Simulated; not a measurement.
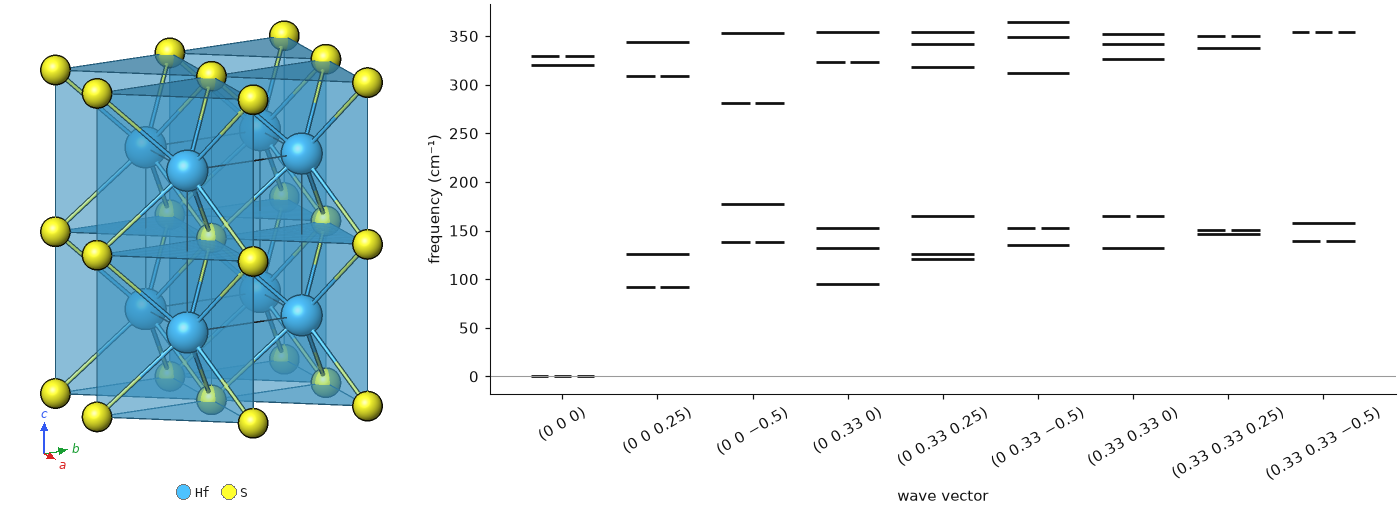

Method: harmonic phonon frequencies at the irreducible points of a q mesh with atoms at rest in the given cell, q in fractions of the reciprocal cell vectors, no long-range term at q = 0, imaginary frequencies are negative, the first points where there are many; plane waves with PAW datasets. Level: LDA, no spin polarisation.

- wave cutoff: 420 eV
- k mesh: 12×12×12
- occupations: Fermi–Dirac
- smearing width: 0.15 eV
- pressure: 0 GPa
- phonon method: linear response
- q mesh: 3×3×4

The given structure:
```yaml
crystal:
  lattice:
    - [3.33576, 0.00000, 0.00000]
    - [-1.66788, 2.88885, 0.00000]
    - [0.00000, 0.00000, 3.37730]
  atoms:
    - { symbol: Hf, position: [0.00000, 0.00000, 0.00000] }
    - { symbol: S, position: [0.66667, 0.33333, 0.50000] }
```

Caption: Phonon frequencies at several wave vectors (in fractions of the reciprocal vectors of the given cell) for HfS, space group P-6m2 (No. 187). Imaginary frequencies are drawn as negative. The cell is drawn beside the plot.

No frequency is imaginary, so the structure is stable to these displacements at the wave vectors computed. The highest mode among the wave vectors computed lies at 364.9 cm⁻¹, at (0 0.33 −0.5).

Limits of the calculation: metal sensitive to the k mesh; phonon interpolation lacks quadrupole term.

Run time: the LDA phonon run behind this took 22 min on 2 threads of Intel Xeon at 2.5 GHz (Skylake/Cascade Lake), with a peak memory of 1.9 GiB. Command: `dft run input.yaml --threads 2 --pin off --max-ram 7168MiB --backend cpu --events-out ev --progress --plain --runs-dir out`. The host was shared, and the program was a development build.
